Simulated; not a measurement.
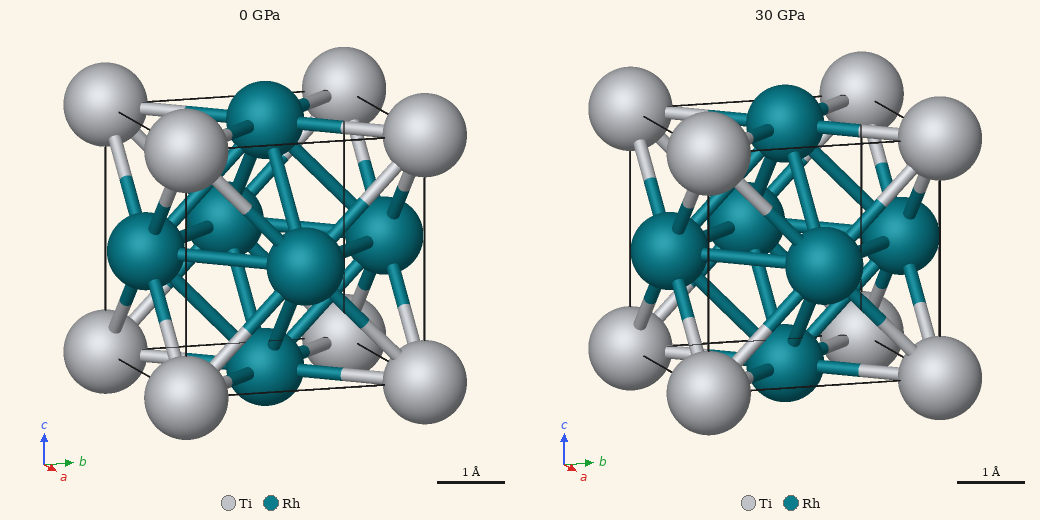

TiRh₃, Cu₃Au (L1₂) type, space group Pm-3m (No. 221), relaxed (cell and atoms) under a series of hydrostatic pressures; the conventional cell is drawn at the lowest and the highest, to one scale (sticks follow a distance rule). The start was a structure as deposited in the Crystallography Open Database.

Alike in all runs: unnamed code; functional PBEsol; potentials built-in PAW; cutoff 420 eV; k mesh 7 × 7 × 7 on the run's cell of 4 atoms; occupations fermi-dirac, width 0.05 eV; no spin polarisation; no spin-orbit coupling.

| pressure (GPa) | volume (Å³/atom) | a (Å) |
| --- | --- | --- |
| 0.0 | 13.720 | 3.800 |
| 2.0 | 13.616 | 3.791 |
| 5.0 | ? | ? |
| 10.0 | 13.242 | 3.756 |
| 20.0 | 12.844 | 3.717 |
| 30.0 | 12.503 | 3.684 |

### What equation of state do the given rows imply, and what volume does it predict for the missing row?

The fit gives V0 = 13.72 Å³/atom, B0 = 260 GPa and B0′ = 4.7, which puts the volume at 5.0 GPa at 13.47 Å³/atom. The run gave volume 13.470 Å³/atom; a 3.777 Å.

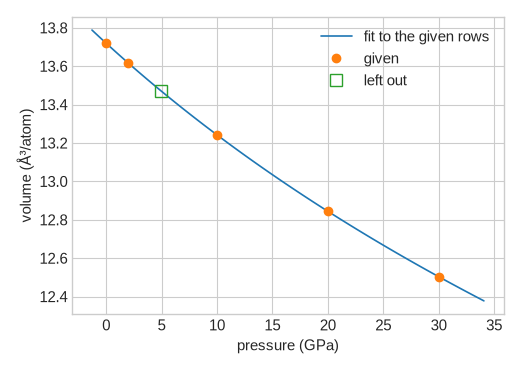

Volume against pressure, with the fit. The structure was kept in its own symmetry, so a change to another phase within this range wouldn't be seen.

Caveat: the plane-wave basis is chosen anew once the cell has moved, so the energies of steps on either side of that aren't comparable.

Run times: 6 timed runs behind this (PBEsol cell relaxation; inputs of 4 atoms) took 4.4 to 5.3 s of wall time each (median 4.9 s), on 2 threads of Intel Xeon 6975P-C (Granite Rapids). Launch command: `dft run input.yaml --threads 2 --pin off --max-ram 5632MiB --backend cpu --events-out ev --progress --plain --runs-dir out`. The hosts were shared, and the program was a development build.
